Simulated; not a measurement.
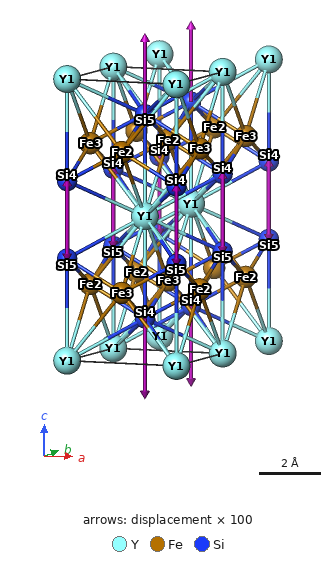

A relaxation of a crystal of YFe₂Si₂ (set up in I4/mmm). The starting structure is drawn; purple arrows show the displacements (the part carried along by the change of the cell is left out), 100 times their true length.

The picture is a ball-and-stick view of the conventional cell (2 times the calculation's cell), repeated 1 × 2 × 1 with one cell outlined, seen slightly off an axis. Lengths and directions refer to the drawn axes.

Theory: DFT PBE, scalar-relativistic, plane waves, PAW.

Input file:
```yaml
crystal:
  lattice:
    - [-1.9753517112, 1.9753517112, 4.7178030366]
    - [1.9753517112, -1.9753517112, 4.7178030366]
    - [1.9753517112, 1.9753517112, -4.7178030366]
  atoms:
    - { symbol: "Y", position: [0.0, 0.0, 0.0] }
    - { symbol: Fe, position: [0.75, 0.25, 0.5] }
    - { symbol: Fe, position: [0.25, 0.75, 0.5] }
    - { symbol: Si, position: [0.63734642, 0.63734642, 0.0] }
    - { symbol: Si, position: [0.36265358, 0.36265358, 0.0] }
basis:
  ecutwfc: 420
kpoints:
  mp_grid: { grid: [12, 12, 12] }
hamiltonian:
  xc: pbe
scf:
  occupations: { method: gaussian, width: 0.1 }
output:
  forces: true
  stress: true
  eigenvalues: true
relax:
  adjacent_minimum: "off"
  f_tol: 0.005
  max_steps: 80
  cell: { stress_tol: 0.05 }
```

Q: Atoms of which element are displaced furthest, and by how much?

A: Silicon: up to 0.027 Å, against 0.000 Å for yttrium.

Q: What did the optimiser do to the structure, and how much energy did it gain?

A: The largest moves relative to the cell, 0.027 Å, are those of Si4 and Si5. Si4 goes along −c. Y and Fe stay in place. The drawn cell changes as follows: a = b 3.951 → 3.958 Å (+0.2 %), c 9.436 → 9.541 Å (+1.1 %); the volume changes by +1.5 %. Some distances before and after: Y1–Si4 3.422 → 3.487 Å, Si4–Si5 2.592 → 2.566 Å, Y1–Fe2 3.077 → 3.099 Å, Fe2–Si4 2.243 → 2.265 Å. The space group stays I4/mmm (No. 139). After 3 accepted moves (4 points after the start) the energy has fallen by 4.0 meV per atom. The largest force component goes from 0.37 to 0.00097 eV/Å. Pressure: 2.94 GPa at the start and 0.00 GPa at the end. The SCF was repeated once at an unchanged geometry on a basis and grid sized afresh for the cell, which shifted the energy by 0.1 meV per atom at most.

Run time: the PBE cell relaxation behind this (5 atoms in its input) took 1.9 min (wall time) on one thread (processor not recorded). The program was a development build.
